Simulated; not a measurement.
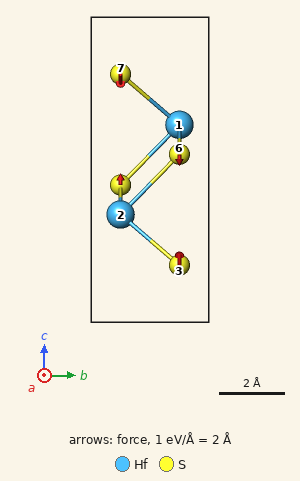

Starting geometry of crystalline HfS3 (set up in P2_1/m) with the computed forces as red arrows. Style: ball-and-stick. Shown: the cell of the calculation, along the a axis.

Case: volume × 1.06, shape and atoms relaxed.

Theory: DFT r2SCAN, scalar-relativistic, plane waves, PAW. Settings: plane-wave cutoff 500 eV; k-point mesh 6 × 8 × 4; occupations gaussian; smearing width 0.02 eV; no spin polarisation; cell relaxed at fixed volume; force threshold 0.01 eV/Å; at most 30 steps.

Q: What follows when this structure is relaxed?

A: It isn't relaxed: the largest force vector, on S atoms, is 0.42 eV/Å. The final displacements follow the starting forces only in part (cosine between the two patterns 0.48). The largest moves relative to the cell, 0.081 Å, are those of S atoms. By element the largest moves are S 0.081 Å, Hf 0.038 Å. The drawn cell changes at constant volume: a 5.213 → 5.174 Å (−0.7 %), b 3.651 → 3.618 Å (−0.9 %), c 9.534 → 9.691 Å (+1.6 %), β 97.4° → 97.2°. Near-neighbour distances that change, for instance: Hf–S 2.612 → 2.587 Å, Hf–S 2.626 → 2.601 Å, Hf–S 2.762 → 2.740 Å, S–S 2.098 → 2.078 Å. The space group stays P2_1/m (No. 11). The energy falls by 4.9 meV per atom in 2 accepted moves (4 points after the start). The largest force component goes from 0.36 to 0.008 eV/Å. The pressure goes from −3.11 to −0.67 GPa. The line search rejected the trial step at point 1 of the run, counted from 0. The SCF was repeated once at an unchanged geometry on a basis and grid sized afresh for the cell, which shifted the energy by less than 0.05 meV per atom at most. The run took 2.9 min on 2 threads of Arm Neoverse V2, with other jobs on the host, peak memory 1.1 GiB.
